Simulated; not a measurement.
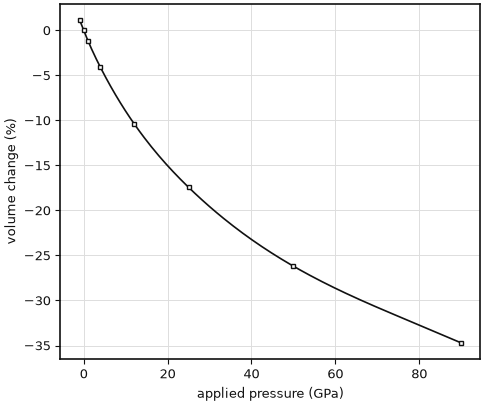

Plotted: volume change against applied pressure for Al, space group P6_3/mmc (No. 194).

Structure:
```xyz
2
Lattice="2.7903 0.0000 0.0000 -1.3951 2.4164 0.0000 0.0000 0.0000 4.6479" Properties=species:S:1:pos:R:3 pbc="T T T"
Al    1.3952    0.8055    3.4859
Al    0.0000    1.6109    1.1620
```

Method: volume, enthalpy and cell of a crystal along a series of hydrostatic pressures at zero temperature, keeping its symmetry; changes are against the given cell; the k mesh follows the cell and the gap; plane waves with PAW datasets, Γ-centred k mesh; energies extrapolated to zero smearing. Level: PBEsol with D3(BJ), no spin polarisation.

wave cutoff 420 eV; occupations Gaussian; k mesh at zero pressure 18×18×10; smearing width at zero pressure 0.1 eV.

From this curve and the settings, what does the calculation give for the change of a, change of c and enthalpy change at the same points?

The change of a falls from 0.39 % at applied pressure −1 GPa to −12.58 % at 90 GPa. The change of c falls from 0.40 % at applied pressure −1 GPa to −14.56 % at 90 GPa. The enthalpy change rises from −0.10 eV/atom at applied pressure −1 GPa to 6.81 eV/atom at 90 GPa.

```tsv
applied pressure (GPa)	change of a (%)	change of c (%)	enthalpy change (eV/atom)
-1	0.39	0.40	-0.10
0	0.00	0.00	0.00
1	-0.38	-0.38	0.10
4	-1.38	-1.42	0.38
12	-2.79	-5.15	1.11
25	-5.49	-7.57	2.20
50	-9.01	-10.85	4.10
90	-12.58	-14.56	6.81
```

Keep in mind: far from the equilibrium volume.

Time and hardware: 8 timed runs behind this (inputs of 2 atoms) took 7 to 60 s of wall time each (median 20 s), on one thread of AMD EPYC (Zen 3) or AMD EPYC 9R45 (Zen 5). Of these: PBEsol+D3(BJ) cell relaxation, 7 s. Launch command: `dft run input.yaml --threads 1 --pin off --max-ram 2560MiB --backend cpu --events-out ev --progress --plain --runs-dir out`. The hosts were shared, and the program was a development build.
